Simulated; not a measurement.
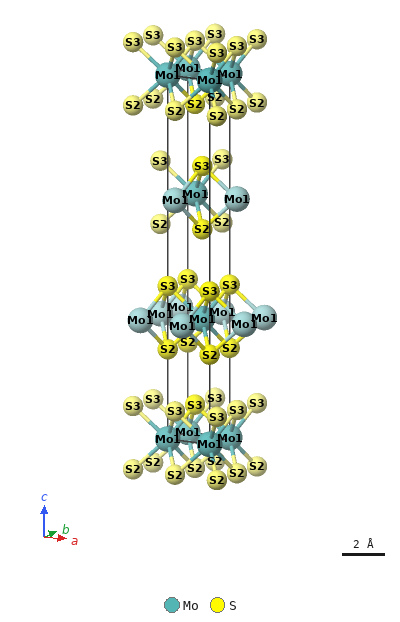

**Figure 1.** The structure (ball-and-stick view of the cell 3 times as large as that of the calculation, set on its symmetry axes, seen slightly off an axis; neighbours outside the cell are drawn fainter; atoms are numbered from 1 in the order of the input). An atom can appear more than once, as a periodic image.

# Two runs on MoS2

System: MoS2 (3 atoms in the cell).
Method of run 1: DFT PBE+D3(BJ), scalar-relativistic, plane waves, PAW, no spin polarisation.

The structure derives from an entry of the Crystallography Open Database. Text and figures count atoms from 1; the logs count them from 0 in places.

**Input, run 1**
```yaml
crystal:
  lattice:
    - [1.5291801475, 0.8828725698, 5.9065869609]
    - [-1.5291801475, 0.8828725698, 5.9065869609]
    - [0.0, -1.7657451397, 5.9065869609]
  atoms:
    - { symbol: Mo, position: [1.72715e-05, 1.72715e-05, 1.72715e-05] }
    - { symbol: S, position: [0.7535591261, 0.7535591261, 0.7535591261] }
    - { symbol: S, position: [0.5797236024, 0.5797236024, 0.5797236024] }
basis:
  ecutwfc: 420
kpoints:
  mp_grid: { grid: [12, 12, 12] }
hamiltonian:
  xc: pbe
  dispersion: d3bj
scf:
  occupations: { method: gaussian, width: 0.05 }
output:
  forces: true
  stress: true
  eigenvalues: true
```

Command:
```bash
dft run input.yaml --threads 2 --pin off --max-ram 5120MiB --backend cpu --events-out ev --progress --plain --runs-dir out
```

Hardware: 2 threads of Intel Xeon @ 2.50GHz (Skylake/Cascade Lake), 189 GiB of memory available, shared host.

**Output, shortened to warnings, some set-up lines, iterations and results (run 1)**
```
Basis set: ecut = 420 eV, 955 PW (Γ), FFT grids on a1−a3, a2−a3, a3, exchange–correlation on 48×48×90 points (8 copies of the dense FFT grid, shifted against one another)
Symmetry: 6 space group operations
k-points: 189 of 1728 (time reversal used)
Initial density: superposition of atomic densities (neutral atoms: chi_scale 0, normalization atom), corrected by the library's trained network
[...]
SCF iter   1: F=—  HF=-6763.889320 eV  |F-HF|=—  |Δ(HF+E_count)|=         —  Δρ=6.37e-3  dr2=5.73e-3  ethr=1.77e-3  ⟨swp⟩=5.9  Hψ=18149  notcnv=0
SCF iter   2: F=—  HF=-6763.892582 eV  |F-HF|=—  |Δ(HF+E_count)|=   3.26e-3  Δρ=3.29e-3  dr2=1.28e-3  ethr=2.20e-5  ⟨swp⟩=2.2  Hψ=6241  notcnv=0
SCF iter   3: F=—  HF=-6763.894713 eV  |F-HF|=—  |Δ(HF+E_count)|=   2.13e-3  Δρ=9.22e-4  dr2=5.93e-4  ethr=4.91e-6  ⟨swp⟩=2.0  Hψ=4704  notcnv=0
SCF iter   4: F=—  HF=-6763.894726 eV  |F-HF|=—  |Δ(HF+E_count)|=   1.29e-5  Δρ=1.08e-4  dr2=8.69e-6  ethr=2.28e-6  ⟨swp⟩=2.0  Hψ=4528  notcnv=0
SCF iter   5: F=—  HF=-6763.894730 eV  |F-HF|=—  |Δ(HF+E_count)|=   4.28e-6  Δρ=1.78e-5  dr2=1.58e-7  ethr=3.34e-8  ⟨swp⟩=2.3  Hψ=4918  notcnv=0
SCF iter   6: F=-6763.894730 eV  HF=-6763.894730 eV  |F-HF|=2.26e-9  |Δ(HF+E_count)|=   7.69e-8  Δρ=5.24e-6  dr2=1.25e-8  ethr=3.85e-10  ⟨swp⟩=6.5  Hψ=15413  notcnv=0
SCF 1 converged in 6 iterations: F = -6763.894730 eV  dr2 = 1.25e-8
SCF converged after 6 iterations
Free energy (F): -6763.894730 eV
Harris-Foulkes:  -6763.894730 eV  (|F-HF|=2.26e-9)
Internal energy: -6763.894730 eV  (E = F + TS)
E sigma→0 (E₀):  -6763.894730 eV
Fermi energy:    13.329553 eV
--- Per-component energies (eV) ---
  E_band       = -110.903935
  E_kinetic    = 664.488704
  E_local      = -1817.651678  (includes V_loc(G=0)·N_el)
  E_nonlocal   = 199.867364
  E_hartree    = 702.799428
  E_xc         = -381.587050
  E_vxc        = -409.175023  (∫ρ·V_xc dr)
  E_paw        = -4402.096312  (= ΣΔE_a)
  E_vpaw       = -154.035200  (= ΣTr[D̂ρ^β])
  E_aug_tail   = 0.000036  (compensation charges beyond the density's cutoff)
  E_ewald      = -1728.286603
  E_disp       = -1.428618  (pairwise vdW)
  E_smearing   = -0.000000  (= −TS)
  E_closure    = 0.000000  (closes the sum)
  Σ components = -6763.894730   (vs F -6763.894730, Δ=0.00e0)
--- Forces (eV/Å), atoms counted from 1 ---
  atom   1  Mo     0.00000000    -0.00000000     0.00064843
  atom   2  S      0.00000000    -0.00000000     1.15137698
  atom   3  S     -0.00000000     0.00000000    -1.15203049
  max |Σ_I F_I| component: 5.08e-6 eV/Å
--- Stress (GPa, compression-positive) ---
       14.430374       0.000000       0.000000
        0.000000      14.430374       0.000000
        0.000000       0.000000      12.815719
  P = ⅓ Tr σ = 13.8922 GPa (138.922 kbar)
```

The input of run 2 differs as follows (lines with − go, lines with + come):
```diff
+  initial_density: { chi_scale: 0.1 }
```

How does run 2 compare with run 1?

Both reach the same energy, so the change doesn't alter the result. The SCF takes 7 iterations against 6. The two runs start from different initial densities, which also moves the count.

**Output, shortened to warnings, some set-up lines, iterations and results (run 2)**
```
Basis set: ecut = 420 eV, 955 PW (Γ), FFT grids on a1−a3, a2−a3, a3, exchange–correlation on 48×48×90 points (8 copies of the dense FFT grid, shifted against one another)
Symmetry: 6 space group operations
k-points: 189 of 1728 (time reversal used)
Initial density: superposition of atomic densities (chi_scale 0.1, normalization cell, long waves kept (reshape's long-wave potential 0.06 eV rms))
[...]
SCF iter   1: F=—  HF=-6764.671554 eV  |F-HF|=—  |Δ(HF+E_count)|=         —  Δρ=6.16e-2  dr2=2.40e0  ethr=3.10e-3  ⟨swp⟩=6.0  Hψ=18885  notcnv=0
SCF iter   2: F=—  HF=-6763.981415 eV  |F-HF|=—  |Δ(HF+E_count)|=   6.90e-1  Δρ=2.61e-2  dr2=5.60e-1  ethr=3.10e-3  ⟨swp⟩=3.0  Hψ=8041  notcnv=0
SCF iter   3: F=—  HF=-6763.906147 eV  |F-HF|=—  |Δ(HF+E_count)|=   7.53e-2  Δρ=1.46e-2  dr2=8.51e-2  ethr=2.15e-3  ⟨swp⟩=2.1  Hψ=4781  notcnv=0
SCF iter   4: F=—  HF=-6763.894915 eV  |F-HF|=—  |Δ(HF+E_count)|=   1.12e-2  Δρ=1.74e-3  dr2=2.22e-3  ethr=3.27e-4  ⟨swp⟩=2.3  Hψ=5265  notcnv=0
SCF iter   5: F=—  HF=-6763.894714 eV  |F-HF|=—  |Δ(HF+E_count)|=   2.01e-4  Δρ=2.95e-4  dr2=2.00e-5  ethr=8.52e-6  ⟨swp⟩=2.3  Hψ=4865  notcnv=0
SCF iter   6: F=—  HF=-6763.894730 eV  |F-HF|=—  |Δ(HF+E_count)|=   1.58e-5  Δρ=5.39e-5  dr2=8.61e-7  ethr=7.71e-8  ⟨swp⟩=2.3  Hψ=5184  notcnv=0
SCF iter   7: F=-6763.894730 eV  HF=-6763.894730 eV  |F-HF|=2.43e-8  |Δ(HF+E_count)|=   4.06e-7  Δρ=7.20e-6  dr2=3.60e-8  ethr=3.85e-10  ⟨swp⟩=7.1  Hψ=16864  notcnv=0
SCF 1 converged in 7 iterations: F = -6763.894730 eV  dr2 = 3.60e-8
SCF converged after 7 iterations
Free energy (F): -6763.894730 eV
Harris-Foulkes:  -6763.894730 eV  (|F-HF|=2.43e-8)
Internal energy: -6763.894730 eV  (E = F + TS)
E sigma→0 (E₀):  -6763.894730 eV
Fermi energy:    13.329514 eV
--- Per-component energies (eV) ---
  E_band       = -110.904874
  E_kinetic    = 664.489314
  E_local      = -1817.654513  (includes V_loc(G=0)·N_el)
  E_nonlocal   = 199.867943
  E_hartree    = 702.801416
  E_xc         = -381.587081
  E_vxc        = -409.175058  (∫ρ·V_xc dr)
  E_paw        = -4402.096624  (= ΣΔE_a)
  E_vpaw       = -154.035531  (= ΣTr[D̂ρ^β])
  E_aug_tail   = 0.000036  (compensation charges beyond the density's cutoff)
  E_ewald      = -1728.286603
  E_disp       = -1.428618  (pairwise vdW)
  E_smearing   = -0.000000  (= −TS)
  E_closure    = -0.000000  (closes the sum)
  Σ components = -6763.894730   (vs F -6763.894730, Δ=0.00e0)
--- Forces (eV/Å), atoms counted from 1 ---
  atom   1  Mo     0.00000000    -0.00000000     0.00073431
  atom   2  S      0.00000000    -0.00000000     1.15131486
  atom   3  S     -0.00000000     0.00000000    -1.15203226
  max |Σ_I F_I| component: 1.69e-5 eV/Å
--- Stress (GPa, compression-positive) ---
       14.430194       0.000000       0.000000
        0.000000      14.430194       0.000000
        0.000000       0.000000      12.815461
  P = ⅓ Tr σ = 13.8919 GPa (138.919 kbar)
```

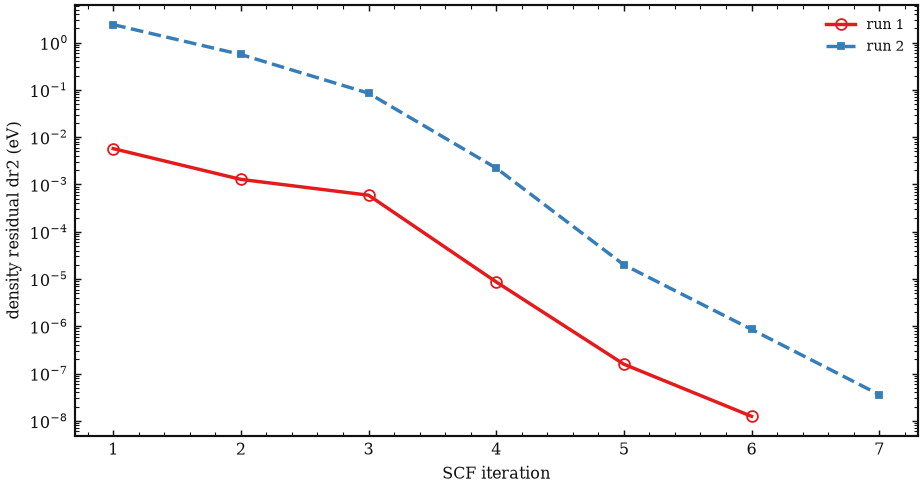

**Figure 2.** Convergence of the two runs: density residual dr2 against the SCF iteration. Run 1 takes 6 iterations in all, and run 2 takes 7.

**The two runs side by side**

| quantity | run 1 | run 2 |
| --- | --- | --- |
| outcome | converged | converged |
| free energy per atom (eV) | −2254.6316 | −2254.6316 |
| gap on the mesh (eV) | 0.76 | 0.76 |
| pressure (GPa) | 13.89 | 13.89 |
| largest force (eV/Å) | 1.152 | 1.152 |
| SCF iterations | 6 | 7 |
| irreducible k-points | 189 | 189 |
| plane waves at Γ | 955 | 955 |
| wall time (shared host) | 15 s | 14 s |

For both runs: The cell is under a pressure of 13.9 GPa at this level, so it is not at its volume of zero pressure.
